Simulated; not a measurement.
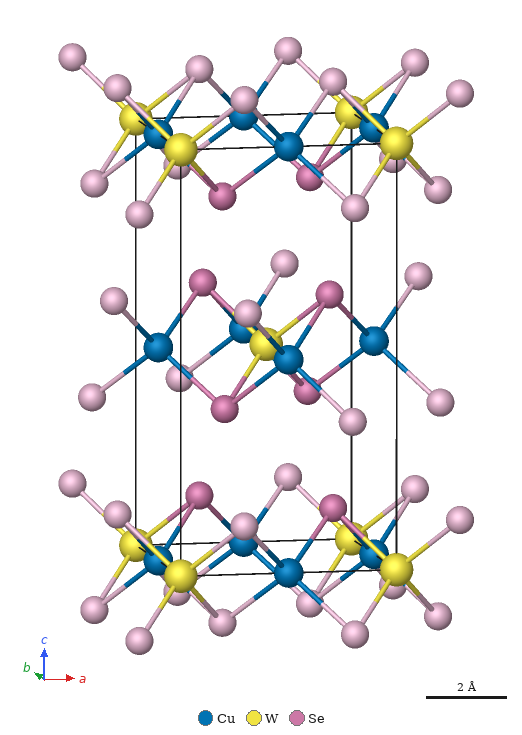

The image is a ball-and-stick drawing of a crystal, viewed slightly off an axis. The wireframe shows the conventional unit cell. Bonded atoms from the next cells complete the picture, in fainter colours.

Cu₂WSe₄, space group I-42m (No. 121), a = 5.517 Å, b = 5.517 Å, c = 10.790 Å, α = 90.00°, β = 90.00°, γ = 90.00°. The structure comes from a structure listed in the Materials Project. Earlier steps of the study, as a rule a relaxation of our own, may have changed the cell and positions, so they can lie some per cent off the listed ones. A calculation with the program used it as input.

This one geometry was computed with an electronic-structure code (DFT, plane waves, PAW) at five levels of theory: HSE06, r2SCAN, PBE0, PBE and PBE with spin-orbit coupling.

> Which level gives the highest pressure at this volume, and what does that say about its equilibrium volume?

Highest: PBE (3.2 GPa) and PBE with spin-orbit coupling (3.2 GPa), which points to the largest equilibrium volume. Lowest, with the smallest volume: HSE06 (1.3 GPa), r2SCAN (1.0 GPa) and PBE0 (1.2 GPa). Levels within 0.5 GPa of each other can't be told apart.

> How does the band gap change with the level of theory?

PBE with spin-orbit coupling: a gap of 1.21 eV, indirect; PBE: a gap of 1.24 eV, indirect; r2SCAN: a gap of 1.40 eV, indirect; HSE06: a gap of 1.96 eV, indirect; PBE0: a gap of 2.65 eV, indirect.

> Collect the results in a table.

| level | cutoff (eV) | k-mesh of the run's cell | gap (eV) | pressure (GPa) |
| --- | --- | --- | --- | --- |
| HSE06 | 420 | 4×4×4 | 1.96 | 1.3 |
| r2SCAN | 500 | 6×6×6 | 1.40 | 1.0 |
| PBE0 | 420 | 4×4×4 | 2.65 | 1.2 |
| PBE | 420 | 6×6×6 | 1.24 | 3.2 |
| PBE with spin-orbit coupling | 420 | 6×6×6 | 1.21 | 3.2 |

Gaps are taken on the k-mesh, the band path or extra points of each run.

Cost: 5 timed runs behind this (inputs of 7 atoms) needed 26 s to 4.3 min of wall time each (median 2.2 min), on 4 threads of Arm Neoverse V1. Of these: PBE band structure, 26 s; r2SCAN single point, 27 s; HSE06 single point, 4.3 min; PBE0 single point, 4.3 min. Launch command: `dft run input.yaml --threads 4 --pin off --max-ram 5529MiB --backend cpu --events-out ev --progress --plain --runs-dir out`. Each time covers all that its run computed. The hosts were shared, and the program was a development build.
